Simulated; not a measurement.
# Energy of W along an even scaling of the cell

System: W (2 atoms in the cell).
Method: DFT PBEsol, scalar-relativistic, plane waves, PAW, no spin polarisation.

The 5 runs differ only in the geometry, by an even scaling of the cell at fixed fractional positions. The structure derives from a Materials Project entry.

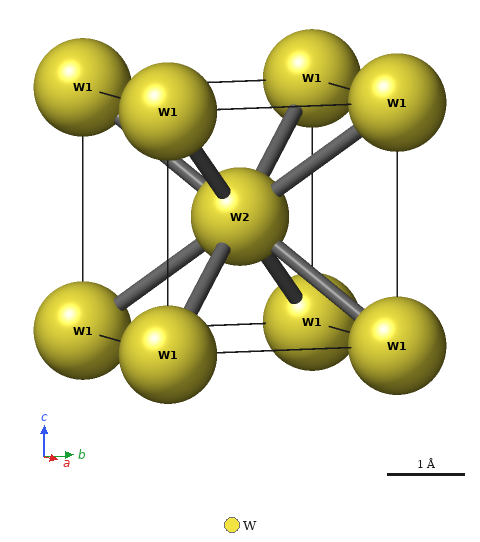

Figure 1. The structure of run 3 (ball-and-stick view of the cell of the calculation, seen slightly off an axis; atoms are numbered from 1 in the order of the input).

### Input of run 3
```yaml
crystal:
  lattice:
    - [3.185871255, 0.0, 0.0]
    - [0.0, 3.185871255, 0.0]
    - [0.0, 0.0, 3.185871255]
  atoms:
    - { symbol: W, position: [0.0, 0.0, 0.0] }
    - { symbol: W, position: [0.5, 0.5, 0.5] }
basis:
  ecutwfc: 420
kpoints:
  mp_grid: { grid: [16, 16, 16] }
hamiltonian:
  xc: pbesol
scf:
  occupations: { method: gaussian, width: 0.1 }
output:
  forces: true
  stress: true
  eigenvalues: true
```

Command:
```bash
dft run input.yaml --threads 1 --pin off --max-ram 2560MiB --backend cpu --events-out ev --progress --plain --runs-dir out
```

Lattice vectors (Å) and fractional positions of run 3:
```
   3.185871    0.000000    0.000000
   0.000000    3.185871    0.000000
   0.000000    0.000000    3.185871
W   0.000000  0.000000  0.000000
W   0.500000  0.500000  0.500000
```

Run 2 differs from it as follows:
```diff
-    - [3.185871255, 0.0, 0.0]
-    - [0.0, 3.185871255, 0.0]
-    - [0.0, 0.0, 3.185871255]
+    - [3.1227846954, 0.0, 0.0]
+    - [0.0, 3.1227846954, 0.0]
+    - [0.0, 0.0, 3.1227846954]
```

### Results, with one run withheld

| run | volume per atom (Å³) | free energy per atom, from the lowest run given (meV) | pressure (GPa) |
| --- | --- | --- | --- |
| 1 | 14.322 | 126.26 | 35.47 |
| 2 | 15.226 | ? | ? |
| 3 | 16.168 | 0.00 | −9.12 |
| 4 | 16.653 | 39.84 | −16.98 |
| 5 | 17.148 | 103.06 | −23.79 |

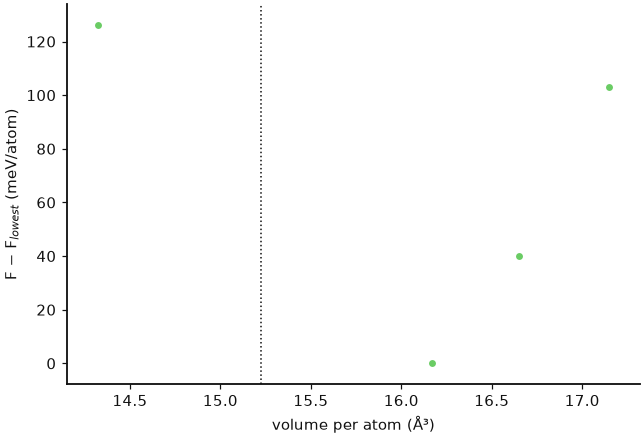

Figure 2. Free energy per atom of the runs given; the dotted line marks run 2.

Fit the runs given and predict run 2.

A quadratic polynomial in V^(−2/3) (the Birch–Murnaghan form), fitted to the 4 runs given, misses them by at most 0.11 meV per atom. With x = V^(−2/3) − 0.15742 Å⁻², it reads F = −7.4207 − 5899 x + 1.3924e+06 x² (meV per atom). At run 2 it gives 0.99 meV per atom, and the run itself gives 0.53. The slope of the fit gives a pressure −dF/dV of 10.32 GPa there, and the run prints 10.30 GPa. The fit has its minimum at 15.693 Å³ per atom, where V d²F/dV² gives 322 GPa: the bulk modulus at this level, since symmetry fixes the shape and the positions.

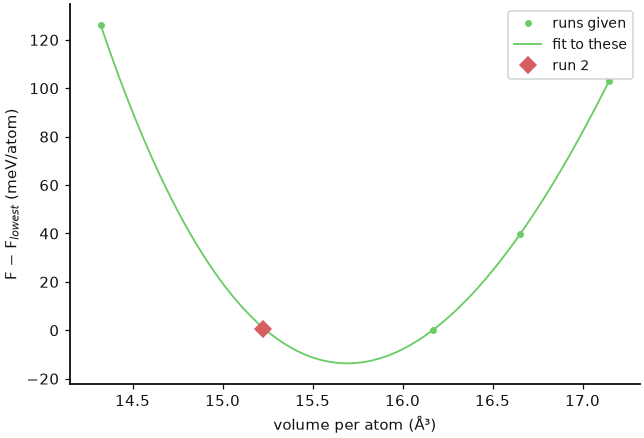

Figure 3. The fit and the withheld run.

### Output, shortened to warnings, some set-up lines, iterations and results (run 2)
```
Basis set: ecut = 420 eV, 619 PW (Γ), exchange–correlation on 48×48×48 points (8 copies of the dense FFT grid, shifted against one another)
Symmetry: 96 space group operations
k-points: 165 of 4096
Initial density: superposition of atomic densities (neutral atoms: chi_scale 0, normalization atom), corrected by the library's trained network
[...]
SCF iter   1: F=—  HF=-20513.100874 eV  |F-HF|=—  |Δ(HF+E_count)|=         —  Δρ=2.01e-3  dr2=2.38e-4  ethr=1.77e-3  ⟨swp⟩=5.0  Hψ=12212  notcnv=0
SCF iter   2: F=—  HF=-20513.101676 eV  |F-HF|=—  |Δ(HF+E_count)|=   8.01e-4  Δρ=1.20e-3  dr2=8.78e-5  ethr=8.50e-7  ⟨swp⟩=2.8  Hψ=6792  notcnv=0
SCF iter   3: F=—  HF=-20513.101769 eV  |F-HF|=—  |Δ(HF+E_count)|=   9.39e-5  Δρ=2.66e-4  dr2=1.46e-5  ethr=3.14e-7  ⟨swp⟩=2.0  Hψ=4911  notcnv=0
SCF iter   4: F=—  HF=-20513.101763 eV  |F-HF|=—  |Δ(HF+E_count)|=   6.41e-6  Δρ=1.17e-4  dr2=1.75e-6  ethr=5.23e-8  ⟨swp⟩=3.0  Hψ=5298  notcnv=0
SCF iter   5: F=-20513.101762 eV  HF=-20513.101762 eV  |F-HF|=4.74e-9  |Δ(HF+E_count)|=   5.98e-7  Δρ=8.19e-6  dr2=1.06e-8  ethr=6.26e-9  ⟨swp⟩=2.1  Hψ=5086  notcnv=0
SCF iter   6: F=-20513.101762 eV  HF=-20513.101762 eV  |F-HF|=2.42e-9  |Δ(HF+E_count)|=  9.82e-11  Δρ=4.66e-6  dr2=3.09e-9  ethr=3.79e-11  ⟨swp⟩=1.7  Hψ=8853  notcnv=0
SCF 1 converged in 6 iterations: F = -20513.101762 eV  dr2 = 3.09e-9
SCF converged after 6 iterations
Free energy (F): -20513.101762 eV
Harris-Foulkes:  -20513.101762 eV  (|F-HF|=2.42e-9)
Internal energy: -20513.094617 eV  (E = F + TS)
E sigma→0 (E₀):  -20513.098190 eV
Entropy (-TS):   -0.007146 eV (-3.573 meV/atom)
Fermi energy:    23.532771 eV
--- Per-component energies (eV) ---
  E_band       = -138.753926
  E_kinetic    = 904.728558
  E_local      = -1146.264261  (includes V_loc(G=0)·N_el)
  E_nonlocal   = 6.398840
  E_hartree    = 415.153153
  E_xc         = -532.001081
  E_vxc        = -479.291566  (∫ρ·V_xc dr)
  E_paw        = -16872.463378  (= ΣΔE_a)
  E_vpaw       = -254.629765  (= ΣTr[D̂ρ^β])
  E_aug_tail   = -0.000129  (compensation charges beyond the density's cutoff)
  E_ewald      = -3289.089903
  E_core_change = 0.443584  (= ΣΔE_core)
  E_smearing   = -0.007146  (= −TS)
  E_closure    = 0.000000  (closes the sum)
  Σ components = -20513.101762   (vs F -20513.101762, Δ=0.00e0)
--- Forces (eV/Å), atoms counted from 1 ---
  atom   1  W      0.00000000    -0.00000000     0.00000000
  atom   2  W      0.00000000     0.00000000     0.00000000
  max |Σ_I F_I| component: 3.19e-30 eV/Å
--- Stress (GPa, compression-positive) ---
       10.304781       0.000000      -0.000000
        0.000000      10.304781      -0.000000
        0.000000       0.000000      10.304781
  P = ⅓ Tr σ = 10.3048 GPa (103.048 kbar)
```

Notes: Spin–orbit coupling is left out, which matters for W.

Cost: 5 timed runs behind this (PBEsol single point; inputs of 2 atoms) needed 3.1 to 4.3 s of wall time each (median 3.3 s), on one thread of AMD EPYC 7R43 (Zen 3). The hosts were shared, so the times are rough. The program was a development build.
